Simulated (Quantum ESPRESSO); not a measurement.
# SiO2 (Fddd) in Quantum ESPRESSO: reference runs

How does SiO2 come out in PBE? The cell is run as given and disturbed.

Everything below comes from runs of Quantum ESPRESSO 7.5. Logs are shortened: lines on timing, memory, paths and dates and some standing lists are left out, and cuts for length are marked.

### Step 1. The structure

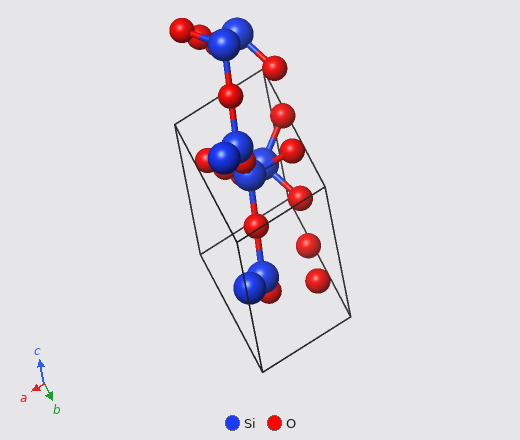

The structure, seen slightly off an axis (silicon blue, oxygen red).

The cell comes from a database or a generator and needn't be the stable form of this composition.

### Step 2. Single point, PBE

File pw.in:

```
&CONTROL
  calculation = 'scf'
  prefix = 'pwscf'
  outdir = './tmp'
  pseudo_dir = './pseudo'
  tprnfor = .true.
  tstress = .true.
  disk_io = 'nowf'
/
&SYSTEM
  ibrav = 0
  nat = 12
  ntyp = 2
  ecutwfc = 55
  ecutrho = 440
  nbnd = 43
  occupations = 'smearing'
  smearing = 'fd'
  degauss = 0.00367493
/
&ELECTRONS
  conv_thr = 2.4d-09
  electron_maxstep = 120
  mixing_beta = 0.5
/
ATOMIC_SPECIES
Si    28.0850 Si.pbe-n-rrkjus_psl.1.0.0.UPF
O     15.9990 O.pbe-n-kjpaw_psl.0.1.UPF
CELL_PARAMETERS angstrom
   0.0000000000    4.7162571100    7.3627753715
   2.3595806657    0.0000000000    7.3627753715
   2.3595806657    4.7162571100    0.0000000000
ATOMIC_POSITIONS crystal
Si     0.9367689200    0.9367689200    0.5632310800
Si     0.6867689200    0.6867689200    0.3132310800
Si     0.3132310800    0.3132310800    0.6867689200
Si     0.5632310800    0.5632310800    0.9367689200
O      0.0634396000    0.4365604000    0.0634396000
O      0.4365604000    0.0634396000    0.4365604000
O      0.8134396000    0.1865604000    0.8134396000
O      0.1865604000    0.8134396000    0.1865604000
O      0.1250000000    0.6250000000    0.6250000000
O      0.6250000000    0.6250000000    0.6250000000
O      0.6250000000    0.6250000000    0.1250000000
O      0.6250000000    0.1250000000    0.6250000000
K_POINTS automatic
7 7 7 0 0 0
```

Potentials or basis: SSSP 1.3 efficiency PBE.

On the command line:

```bash
$ OMP_NUM_THREADS=1 mpirun -n 2 pw.x -nk 2 -in pw.in > pw.out
```

pw.out:

```text
This program is part of the open-source Quantum ESPRESSO suite
     for quantum simulation of materials; please cite
         "P. Giannozzi et al., J. Phys.:Condens. Matter 21 395502 (2009);
         "P. Giannozzi et al., J. Phys.:Condens. Matter 29 465901 (2017);
         "P. Giannozzi et al., J. Chem. Phys. 152 154105 (2020);
     in publications or presentations arising from this work. More details at

     file O.pbe-n-kjpaw_psl.0.1.UPF: wavefunction(s)  2P renormalized
     Message from routine setup:
     using ibrav=0 with symmetry is DISCOURAGED, use correct ibrav instead

     K-points division:     npool     =       2
     Subspace diagonalization in iterative solution of the eigenvalue problem:
     a serial algorithm will be used

     G-vector sticks info
     --------------------
     sticks:   dense  smooth     PW     G-vecs:    dense   smooth      PW
     Sum        5049    2523    741               172391    60919    9783

     Using Slab Decomposition

     bravais-lattice index     =            0
     lattice parameter (alat)  =      16.5233  a.u.
     unit-cell volume          =    1105.8608 (a.u.)^3
     number of atoms/cell      =           12
     number of atomic types    =            2
     number of electrons       =        64.00
     number of Kohn-Sham states=           43
     kinetic-energy cutoff     =      55.0000  Ry
     charge density cutoff     =     440.0000  Ry
     scf convergence threshold =      2.4E-09
     mixing beta               =       0.5000
     number of iterations used =            8  plain     mixing
     Exchange-correlation= SLA  PW   PBX  PBC
                           (   1   4   3   4   0   0   0)

     celldm(1)=  16.523334  celldm(2)=   0.000000  celldm(3)=   0.000000
     celldm(4)=   0.000000  celldm(5)=   0.000000  celldm(6)=   0.000000

     crystal axes: (cart. coord. in units of alat)
               a(1) = (   0.000000   0.539385   0.842059 )
               a(2) = (   0.269858   0.000000   0.842059 )
               a(3) = (   0.269858   0.539385   0.000000 )

     reciprocal axes: (cart. coord. in units 2 pi/alat)
               b(1) = ( -1.852823  0.926982  0.593782 )
               b(2) = (  1.852823 -0.926982  0.593782 )
               b(3) = (  1.852823  0.926982 -0.593782 )

     PseudoPot. # 1 for Si read from file:
     Si.pbe-n-rrkjus_psl.1.0.0.UPF
     Pseudo is Ultrasoft + core correction, Zval =  4.0
     Generated using "atomic" code by A. Dal Corso  v.5.1
     Using radial grid of 1141 points,  6 beta functions with:
                l(1) =   0
                l(2) =   0
                l(3) =   1
                l(4) =   1
                l(5) =   2
[... 154 lines left out ...]
     ethr =  4.47E-06,  avg # of iterations =  7.7

     total energy              =    -380.29436964 Ry
     estimated scf accuracy    <       0.00058998 Ry

     iteration #  7     ecut=    55.00 Ry     beta= 0.50
     Davidson diagonalization with overlap
     ethr =  9.22E-07,  avg # of iterations =  3.0
[... 25 lines left out ...]
     iteration # 11     ecut=    55.00 Ry     beta= 0.50
     Davidson diagonalization with overlap
     ethr =  2.32E-11,  avg # of iterations =  3.3

     End of self-consistent calculation

          k = 0.0000 0.0000 0.0000 (  7635 PWs)   bands (ev):

   -17.6176 -16.7007 -16.6732 -15.6225 -15.5794 -15.4724 -15.4388 -15.4285
    -7.7998  -5.9772  -5.0640  -4.1026  -3.9448  -3.5612  -3.3351  -3.1100
    -1.3436  -0.8219  -0.8043  -0.7927  -0.5978  -0.3473  -0.2930   0.0317
     0.0668   0.1834   0.6394   1.0523   1.1756   1.3755   1.7727   1.8140
     7.5980  10.1253  10.2010  10.5306  10.6443  11.7067  12.0590  12.2222
    12.9634  13.5540  13.7366
[... 102 lines left out ...]
   -17.2623 -17.0562 -16.3398 -16.0458 -15.5505 -15.5182 -15.4723 -15.4667
    -6.9429  -6.2306  -5.0190  -4.5843  -3.6585  -3.4297  -3.3467  -3.3042
    -1.2878  -1.0222  -0.9485  -0.7729  -0.6538  -0.3695  -0.0840   0.0921
     0.2534   0.3161   0.4668   0.7847   0.9357   1.1152   1.5626   1.6961
     9.4675  10.1987  10.9668  11.3318  11.4428  11.6029  11.6324  12.1230
    12.9875  13.1091  13.6368

          k = 0.0000-0.5297 0.3393 (  7631 PWs)   bands (ev):

   -17.3875 -17.0679 -16.3016 -15.9180 -15.5710 -15.5111 -15.4482 -15.4450
    -7.1421  -6.3499  -4.9102  -4.3970  -3.6425  -3.5475  -3.3785  -3.2989
    -1.2469  -0.9243  -0.8310  -0.7745  -0.5564  -0.5248  -0.0328  -0.0106
     0.1028   0.2672   0.5820   0.7942   1.0560   1.2189   1.4936   1.7028
     8.8007  10.1145  10.8235  10.9771  11.3818  11.5505  11.9286  12.1434
    12.9094  13.3655  13.7168
[... 174 lines left out ...]
   -17.2341 -17.0964 -16.3116 -16.0641 -15.5362 -15.5297 -15.4721 -15.4674
    -6.9265  -6.2829  -4.9310  -4.6076  -3.6906  -3.4056  -3.3472  -3.3249
    -1.2781  -1.0118  -0.9775  -0.7302  -0.7266  -0.3543  -0.0925   0.1196
     0.2203   0.3715   0.4469   0.7907   0.9412   1.0749   1.5984   1.6967
     9.7464   9.8686  11.0813  11.3068  11.3905  11.5534  11.5791  12.0322
    13.0391  13.1098  13.6331

          k = 0.0000-0.5297 0.5090 (  7631 PWs)   bands (ev):

   -17.3054 -17.1963 -16.1530 -16.0212 -15.5515 -15.5299 -15.4476 -15.4463
    -6.9396  -6.6710  -4.6448  -4.4728  -3.6116  -3.5872  -3.3900  -3.3553
    -1.1176  -0.9601  -0.9040  -0.8486  -0.5042  -0.4979  -0.0882  -0.0733
     0.1723   0.2375   0.6754   0.7631   1.0680   1.1460   1.5871   1.6631
     9.1595   9.6180  11.0915  11.1196  11.2976  11.4983  11.6846  11.8917
    13.0631  13.2363  13.8872
[... 255 lines left out ...]
   -17.3303 -17.2979 -15.9796 -15.8959 -15.6047 -15.5880 -15.4498 -15.4483
    -7.1165  -6.9706  -4.3587  -4.0849  -3.9449  -3.6918  -3.3369  -3.3351
    -1.1415  -1.0925  -0.8033  -0.7584  -0.5506  -0.4924  -0.0764  -0.0545
     0.0892   0.1891   0.8878   1.0065   1.2106   1.3161   1.5335   1.6362
     8.9473   8.9753  10.7213  10.7923  11.1974  11.2393  11.7493  11.9822
    12.9320  13.0016  13.5870

     the Fermi energy is     6.3618 ev

!    total energy              =    -380.29452245 Ry
     estimated scf accuracy    <          2.1E-09 Ry
     smearing contrib. (-TS)   =      -0.00000000 Ry
     internal energy E=F+TS    =    -380.29452245 Ry

     The total energy is F=E-TS. E is the sum of the following terms:
     one-electron contribution =    -160.78536854 Ry
     hartree contribution      =     113.71566586 Ry
     xc contribution           =     -85.96394651 Ry
     ewald contribution        =    -171.30019439 Ry
     one-center paw contrib.   =     -75.96067886 Ry

     convergence has been achieved in  11 iterations

     Forces acting on atoms (cartesian axes, Ry/au):

     atom    1 type  1   force =     0.00000000   -0.00000000    0.00246501
     atom    2 type  1   force =     0.00000000   -0.00000000    0.00246501
     atom    3 type  1   force =    -0.00000000    0.00000000   -0.00246501
     atom    4 type  1   force =     0.00000000   -0.00000000   -0.00246501
     atom    5 type  2   force =    -0.00000000    0.01563243    0.00000000
     atom    6 type  2   force =    -0.00000000   -0.01563243    0.00000000
     atom    7 type  2   force =    -0.00000000    0.01563243   -0.00000000
     atom    8 type  2   force =    -0.00000000   -0.01563243    0.00000000
     atom    9 type  2   force =    -0.00000000    0.00000000   -0.00000000
     atom   10 type  2   force =     0.00000000   -0.00000000    0.00000000
     atom   11 type  2   force =    -0.00000000    0.00000000    0.00000000
     atom   12 type  2   force =     0.00000000   -0.00000000    0.00000000

     Total force =     0.031651     Total SCF correction =     0.000072

     Computing stress (Cartesian axis) and pressure

          total   stress  (Ry/bohr**3)                   (kbar)     P=       54.19
   0.00036144   0.00000000  -0.00000000           53.17        0.00       -0.00
   0.00000000   0.00037656  -0.00000000            0.00       55.39       -0.00
   0.00000000  -0.00000000   0.00036710            0.00       -0.00       54.00

=------------------------------------------------------------------------------=
   JOB DONE.
=------------------------------------------------------------------------------=
```

Wall time 7.3 min (2 MPI ranks of Arm Neoverse V1, shared host); peak memory 1.1 GiB.

What came out:

```yaml
Free_energy: -5174.1706 eV
Pressure: 5.4 GPa
Largest_force: 0.402 eV/Å
Band_gap_on_the_k_mesh: 5.78 eV, direct
```

Forces on the atoms (eV/Å):
```
Si   0.000  0.000  0.063
Si   0.000  0.000  0.063
Si   0.000  0.000 -0.063
Si   0.000  0.000 -0.063
O    0.000  0.402  0.000
O    0.000 -0.402  0.000
O    0.000  0.402  0.000
O    0.000 -0.402  0.000
O    0.000  0.000  0.000
O    0.000  0.000  0.000
O    0.000  0.000  0.000
O    0.000  0.000  0.000
```

Stress tensor (GPa, compression positive):
```
5.32 0.00 0.00
0.00 5.54 0.00
0.00 0.00 5.40
```

Levels at points of the mesh, in eV from the valence-band top:
| k point | band 29 | band 30 | band 31 | band 32 | band 33 | band 34 | band 35 | band 36 |
| --- | --- | --- | --- | --- | --- | --- | --- | --- |
| (0.00, 0.00, 0.00) | -0.64 | -0.44 | -0.04 | 0.00 | 5.78 | 8.31 | 8.39 | 8.72 |

Caveat: an odd mesh through Γ misses points on the zone boundary, where band edges often lie.

### Step 3. Single point, PBE (atoms moved at random, drawn with an rms of 0.05 Å)

File pw.in:

```
&CONTROL
  calculation = 'scf'
  prefix = 'pwscf'
  outdir = './tmp'
  pseudo_dir = './pseudo'
  tprnfor = .true.
  tstress = .true.
  disk_io = 'nowf'
/
&SYSTEM
  ibrav = 0
  nat = 12
  ntyp = 2
  ecutwfc = 55
  ecutrho = 440
  nbnd = 43
  occupations = 'smearing'
  smearing = 'fd'
  degauss = 0.00367493
/
&ELECTRONS
  conv_thr = 2.4d-09
  electron_maxstep = 120
  mixing_beta = 0.5
/
ATOMIC_SPECIES
Si    28.0850 Si.pbe-n-rrkjus_psl.1.0.0.UPF
O     15.9990 O.pbe-n-kjpaw_psl.0.1.UPF
CELL_PARAMETERS angstrom
   0.0000000000    4.7162571100    7.3627753715
   2.3595806657    0.0000000000    7.3627753715
   2.3595806657    4.7162571100    0.0000000000
ATOMIC_POSITIONS crystal
Si     0.9254750000    0.9489800000    0.5690880000
Si     0.6886200000    0.6824660000    0.3051610000
Si     0.3220670000    0.3115050000    0.6805030000
Si     0.5557400000    0.5703690000    0.9411900000
O      0.0592750000    0.4450990000    0.0693760000
O      0.4426290000    0.0545600000    0.4285960000
O      0.8049930000    0.1858370000    0.8216610000
O      0.1731630000    0.8168420000    0.1927490000
O      0.1142410000    0.6360090000    0.6362250000
O      0.6257380000    0.6197140000    0.6321650000
O      0.6325690000    0.6185900000    0.1227050000
O      0.6330260000    0.1180910000    0.6242940000
K_POINTS automatic
7 7 7 0 0 0
```

Potentials or basis: SSSP 1.3 efficiency PBE.

On the command line:

```bash
$ OMP_NUM_THREADS=1 mpirun -n 2 pw.x -nk 2 -in pw.in > pw.out
```

pw.out:

```text
This program is part of the open-source Quantum ESPRESSO suite
     for quantum simulation of materials; please cite
         "P. Giannozzi et al., J. Phys.:Condens. Matter 21 395502 (2009);
         "P. Giannozzi et al., J. Phys.:Condens. Matter 29 465901 (2017);
         "P. Giannozzi et al., J. Chem. Phys. 152 154105 (2020);
     in publications or presentations arising from this work. More details at

     file O.pbe-n-kjpaw_psl.0.1.UPF: wavefunction(s)  2P renormalized

     K-points division:     npool     =       2
     Subspace diagonalization in iterative solution of the eigenvalue problem:
     a serial algorithm will be used

     G-vector sticks info
     --------------------
     sticks:   dense  smooth     PW     G-vecs:    dense   smooth      PW
     Sum        5049    2523    741               172391    60919    9783

     Using Slab Decomposition

     bravais-lattice index     =            0
     lattice parameter (alat)  =      16.5233  a.u.
     unit-cell volume          =    1105.8608 (a.u.)^3
     number of atoms/cell      =           12
     number of atomic types    =            2
     number of electrons       =        64.00
[... 115 lines left out ...]
     Davidson diagonalization with overlap
     ethr =  2.35E-05,  avg # of iterations =  4.1

     total energy              =    -380.25355357 Ry
     estimated scf accuracy    <       0.00273895 Ry

     iteration #  6     ecut=    55.00 Ry     beta= 0.50
     Davidson diagonalization with overlap
     c_bands:  1 eigenvalues not converged
     ethr =  4.28E-06,  avg # of iterations =  7.1

     total energy              =    -380.25361477 Ry
     estimated scf accuracy    <       0.00042709 Ry

     iteration #  7     ecut=    55.00 Ry     beta= 0.50
     Davidson diagonalization with overlap
     ethr =  6.67E-07,  avg # of iterations =  2.6
[... 25 lines left out ...]
     iteration # 11     ecut=    55.00 Ry     beta= 0.50
     Davidson diagonalization with overlap
     ethr =  1.99E-11,  avg # of iterations =  2.9

     End of self-consistent calculation

     Number of k-points >= 100: set verbosity='high' to print the bands.

     the Fermi energy is     6.3327 ev

!    total energy              =    -380.25372870 Ry
     estimated scf accuracy    <          5.6E-10 Ry
     smearing contrib. (-TS)   =      -0.00000000 Ry
     internal energy E=F+TS    =    -380.25372870 Ry

     The total energy is F=E-TS. E is the sum of the following terms:
     one-electron contribution =    -160.25767006 Ry
     hartree contribution      =     113.48377115 Ry
     xc contribution           =     -85.94912544 Ry
     ewald contribution        =    -171.56598689 Ry
     one-center paw contrib.   =     -75.96471746 Ry

     convergence has been achieved in  11 iterations

     Forces acting on atoms (cartesian axes, Ry/au):

     atom    1 type  1   force =    -0.06860444    0.08654007   -0.00886495
     atom    2 type  1   force =     0.04316553    0.11486462    0.03619800
     atom    3 type  1   force =     0.01758871   -0.03379511   -0.07423161
     atom    4 type  1   force =     0.01281528    0.04269544   -0.08170361
     atom    5 type  2   force =    -0.04889864    0.00730302    0.01510741
     atom    6 type  2   force =     0.07338991    0.00114891    0.05058649
     atom    7 type  2   force =     0.08844813    0.02542563    0.07788247
     atom    8 type  2   force =    -0.06362521   -0.00255785    0.07260801
     atom    9 type  2   force =    -0.02199293    0.01669040   -0.00547639
     atom   10 type  2   force =    -0.04237264   -0.08749103    0.06193220
     atom   11 type  2   force =    -0.03385336   -0.07665609   -0.07343922
     atom   12 type  2   force =     0.04393966   -0.09416802   -0.07059878

     Total force =     0.347884     Total SCF correction =     0.000036

     Computing stress (Cartesian axis) and pressure

          total   stress  (Ry/bohr**3)                   (kbar)     P=       59.74
   0.00028851   0.00002763  -0.00000359           42.44        4.06       -0.53
   0.00002763   0.00053473   0.00021805            4.06       78.66       32.08
  -0.00000359   0.00021805   0.00039510           -0.53       32.08       58.12

=------------------------------------------------------------------------------=
   JOB DONE.
=------------------------------------------------------------------------------=
```

Run time: 19 min. Hardware: 2 MPI ranks of Arm Neoverse V1, shared host; peak memory 1.7 GiB.

Results:

```
Free energy            : -5173.6155 eV
Pressure               : 6.0 GPa
Largest force          : 3.289 eV/Å
Band gap on the k mesh : 5.59 eV, direct
```

Forces in eV/Å, atoms in the order of the input:
```
Si  -1.764  2.225 -0.228
Si   1.110  2.953  0.931
Si   0.452 -0.869 -1.909
Si   0.329  1.098 -2.101
O   -1.257  0.188  0.388
O    1.887  0.030  1.301
O    2.274  0.654  2.002
O   -1.636 -0.066  1.867
O   -0.565  0.429 -0.141
O   -1.089 -2.249  1.592
O   -0.870 -1.971 -1.888
O    1.130 -2.421 -1.815
```

Caveat: an odd mesh through Γ misses points on the zone boundary, where band edges often lie.
